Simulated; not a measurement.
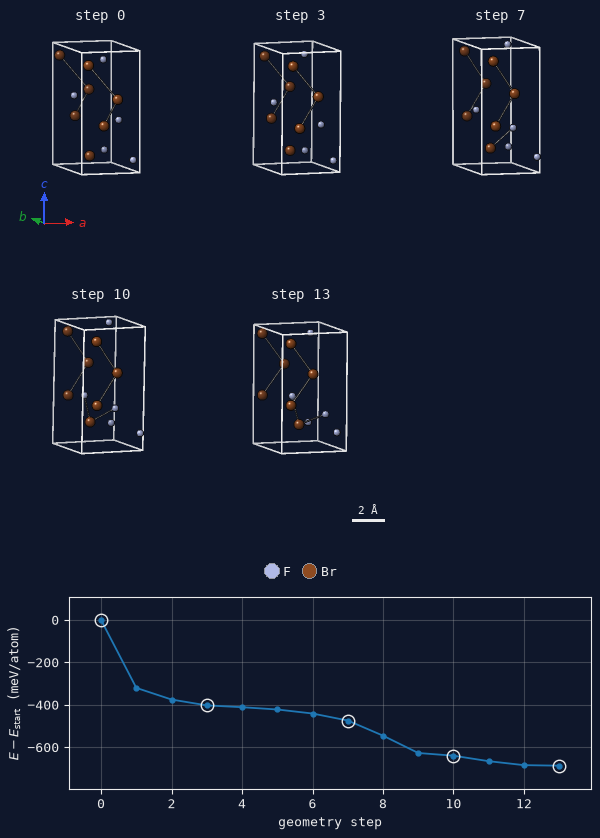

Frames of a relaxation of solid BrF (set up in Pm), marked on the history of the run. Style: ball-and-stick. Shown: the cell of the calculation, slightly off an axis.

Case: 4 of 8 Br sites taken by F, cell and atoms relaxed.

The calculation used an electronic-structure code, DFT PBE+D3(BJ), scalar-relativistic, plane waves, PAW.

Input file:
```yaml
crystal:
  lattice:
    - [0.0, 3.8341301763, 0.0]
    - [-6.3119451414, 0.0, 0.0]
    - [0.0, 0.0, 7.7279764027]
  atoms:
    - { symbol: F, position: [0.8827526841, 0.0, 0.1064043231] }
    - { symbol: Br, position: [0.3827526841, 0.5, 0.1064043231] }
    - { symbol: Br, position: [0.3827526841, 0.0, 0.3935956769] }
    - { symbol: F, position: [0.8827526841, 0.5, 0.3935956769] }
    - { symbol: Br, position: [0.1172473159, 0.0, 0.8935956769] }
    - { symbol: F, position: [0.6172473159, 0.5, 0.8935956769] }
    - { symbol: Br, position: [0.6172473159, 0.0, 0.6064043231] }
    - { symbol: F, position: [0.1172473159, 0.5, 0.6064043231] }
basis:
  ecutwfc: 420
kpoints:
  mp_grid: { grid: [8, 4, 4] }
hamiltonian:
  xc: pbe
  dispersion: d3bj
scf:
  occupations: { method: gaussian, width: 0.02 }
output:
  forces: true
  stress: true
  eigenvalues: true
relax:
  adjacent_minimum: "off"
  f_tol: 0.015
  max_steps: 60
  cell: { stress_tol: 0.15 }
```

Run as
```bash
dft run input.yaml --threads 1 --pin off --max-ram 2560MiB --backend cpu --events-out ev --progress --plain --runs-dir out
```

> Describe the path.

The run was cut off at its time limit before the relaxation converged, so the last structure is only a point on the way. Over 13 geometry steps the energy falls by 686 meV per atom. Largest force component: 14 eV/Å at the start, 1.1 eV/Å at the end. The pressure goes from 6.35 to −1.26 GPa. The largest move relative to the cell is that of F8, 1.69 Å along [3 0 −2]. Largest moves by element: F 1.69 Å, Br 1.04 Å. The drawn cell changes as follows: a 3.834 → 4.256 Å (+11.0 %), b 6.312 → 6.267 Å (−0.7 %), c 7.728 → 7.533 Å (−2.5 %), β 90.0° → 89.1°; the volume changes by +7.4 %. Among the contacts that change: Br2–F8 3.996 → 1.878 Å, Br2–F4 2.933 → 1.848 Å, F1–Br3 2.933 → 2.219 Å, Br3–Br7 1.874 → 2.419 Å. New near contacts form: Br2–F4 (2.93 → 1.85 Å), Br2–F8 (4.00 → 1.88 Å). Bond angles that change, for instance: F1–Br5–Br7 167.8° → 176.8°, Br3–Br7–Br5 110.5° → 106.8°. The space group stays Pm (No. 6). From step 0 to 3: F8 moves most (0.41 Å), volume −2.5 %, energy −402 meV per atom. From step 3 to 7: F8 moves most (0.67 Å), volume +4.6 %, energy −71.4 meV per atom. From step 7 to 10: F8 moves most (0.58 Å), volume +4.7 %, energy −166 meV per atom. From step 10 to 13: F4 moves most (0.58 Å), volume +0.6 %, energy −47.0 meV per atom.

```json
{"step": "0", "E − E(0), meV/atom": "0.00", "largest force component, eV/Å": "13.9833", "pressure, GPa": "6.35", "volume, Å³/atom": "23.378"}
{"step": "1", "E − E(0), meV/atom": "-319.82", "largest force component, eV/Å": "1.1536", "pressure, GPa": "-1.08", "volume, Å³/atom": "23.440"}
{"step": "2", "E − E(0), meV/atom": "-374.75", "largest force component, eV/Å": "0.7090", "pressure, GPa": "-0.47", "volume, Å³/atom": "23.026"}
{"step": "3", "E − E(0), meV/atom": "-402.24", "largest force component, eV/Å": "0.2540", "pressure, GPa": "0.75", "volume, Å³/atom": "22.791"}
{"step": "4", "E − E(0), meV/atom": "-410.85", "largest force component, eV/Å": "0.3848", "pressure, GPa": "0.29", "volume, Å³/atom": "22.933"}
{"step": "5", "E − E(0), meV/atom": "-421.62", "largest force component, eV/Å": "0.4584", "pressure, GPa": "-0.11", "volume, Å³/atom": "23.315"}
{"step": "6", "E − E(0), meV/atom": "-440.59", "largest force component, eV/Å": "0.5749", "pressure, GPa": "-0.16", "volume, Å³/atom": "23.532"}
{"step": "7", "E − E(0), meV/atom": "-473.64", "largest force component, eV/Å": "1.0219", "pressure, GPa": "0.16", "volume, Å³/atom": "23.836"}
{"step": "8", "E − E(0), meV/atom": "-544.93", "largest force component, eV/Å": "1.4810", "pressure, GPa": "0.40", "volume, Å³/atom": "24.032"}
{"step": "9", "E − E(0), meV/atom": "-626.69", "largest force component, eV/Å": "1.0564", "pressure, GPa": "1.59", "volume, Å³/atom": "24.190"}
{"step": "10", "E − E(0), meV/atom": "-639.45", "largest force component, eV/Å": "2.2887", "pressure, GPa": "1.32", "volume, Å³/atom": "24.960"}
{"step": "11", "E − E(0), meV/atom": "-665.32", "largest force component, eV/Å": "1.2610", "pressure, GPa": "0.46", "volume, Å³/atom": "25.299"}
{"step": "12", "E − E(0), meV/atom": "-684.00", "largest force component, eV/Å": "0.6726", "pressure, GPa": "0.50", "volume, Å³/atom": "25.415"}
{"step": "13", "E − E(0), meV/atom": "-686.47", "largest force component, eV/Å": "1.0838", "pressure, GPa": "-1.26", "volume, Å³/atom": "25.117"}
```

Timing: the PBE+D3(BJ) cell relaxation behind this (8 atoms in its input) was stopped at its time limit after 11 min of wall time on one thread of AMD EPYC 7R43 (Zen 3), with a peak memory of 0.59 GiB. The host was shared with other jobs. The program was a development build.
